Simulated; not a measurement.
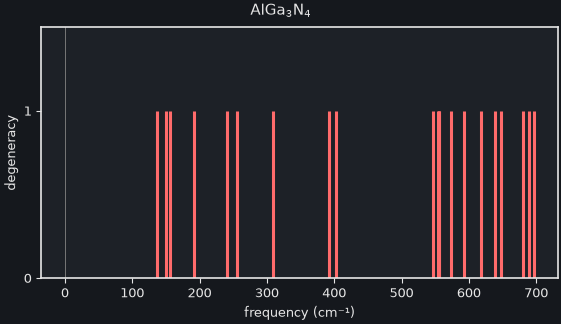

How it was computed, with an electronic-structure code: harmonic phonon frequencies at the zone centre with atoms at rest in the given cell, without the long-range term of polar modes, the three translations left out, imaginary frequencies are negative; plane waves with PAW datasets, Γ-centred k mesh. Level: PBEsol, no spin polarisation.

```csv
setting,value
wave cutoff,420 eV
k mesh,6×8×6
occupations,fixed
pressure,0 GPa
phonon method,linear response
```

Starting cell:
```
Al Ga N
1.0
     5.14234    0.00000    0.00007
     0.00000    3.16500    0.00000
    -0.00364    0.00000    5.47822
Al Ga N
1 3 4
Direct
  0.00064 0.50000 0.66737
  0.49912 0.50000 0.33492
  0.49905 0.00000 0.83154
  0.99981 0.00000 0.16619
  0.11966 0.50000 0.34010
  0.11764 0.00000 0.82639
  0.62045 0.00000 0.16621
  0.63123 0.50000 0.66728
```

Caption: Zone-centre optical phonon frequencies (the three acoustic modes are left out) for AlGa₃N₄, space group Pm (No. 6).

No frequency is imaginary, so the structure is stable to these displacements (zone-boundary modes weren't tested here). The highest mode lies at 696.9 cm⁻¹ (without the field of polar modes).

Keep in mind: response not fully shown to be converged on the k mesh.

The PBEsol phonon run behind this took 3.9 min (wall time) on 4 threads of Intel Xeon 6975P-C (Granite Rapids), with a peak memory of 2.6 GiB. Command: `dft run input.yaml --threads 4 --pin off --max-ram 12288MiB --backend cpu --events-out ev --progress --plain --runs-dir out`. The host was shared with other jobs. The program was a development build.
